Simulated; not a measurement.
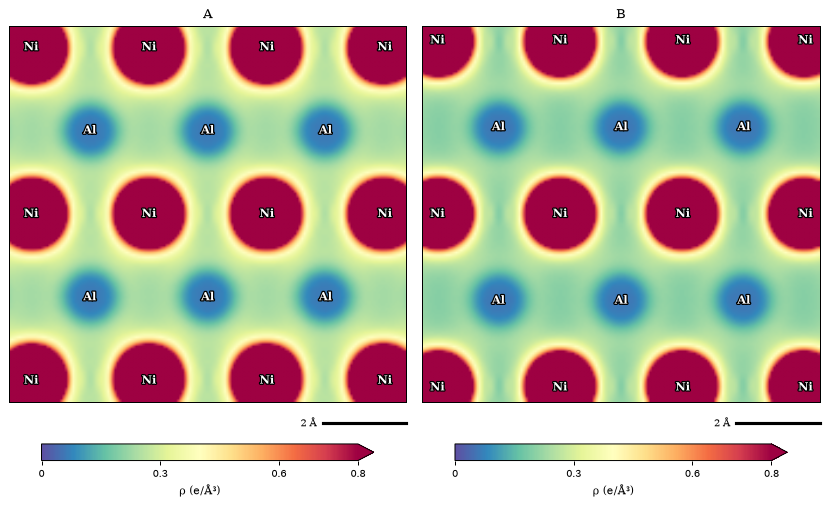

AlNi. The valence charge density (pseudo) of two cells that differ in size, on the (11̄0) plane of each (indices in the axes of the calculation cell), at one length scale and on one colour scale; one has 11.2 and the other 12.7 Å³ an atom.

All numbers below come from an electronic-structure code, Kohn-Sham DFT of a periodic cell, PBEsol, built-in PAW.

The density is the valence pseudo-density of a PAW calculation; it isn't the true density close to the nuclei.

The larger cell:

```yaml
crystal:
  lattice:
    - [2.93750, 0.00000, 0.00000]
    - [0.00000, 2.93750, 0.00000]
    - [0.00000, 0.00000, 2.93750]
  atoms:
    - { symbol: Ni, position: [0.50000, 0.50000, 0.50000] }
    - { symbol: Al, position: [0.00000, 0.00000, 0.00000] }
```

The smaller cell: a = 2.822 Å, b = 2.822 Å, c = 2.822 Å, α = 90.00°, β = 90.00°, γ = 90.00°.

Q: Which panel shows the smaller cell, and what does the compression change?

A: Panel A is the smaller cell, by 11 % in volume. From the larger cell to the smaller, the shortest Al–Ni contact goes from 2.54 to 2.44 Å, and the density at its midpoint from 0.28 to 0.33 e/Å³; the pressure goes from −11 to 8 GPa.

Of two timed runs behind this (PBEsol single point; inputs of 2 atoms), the shorter took 2.5 s of wall time and the longer 3.4 s, on one thread of Intel Xeon at 2.3 GHz. Launch command: `dft run input.yaml --threads 1 --pin off --max-ram 3584MiB --backend cpu --events-out ev --progress --plain --runs-dir out`. The hosts were shared, and the program was a development build.
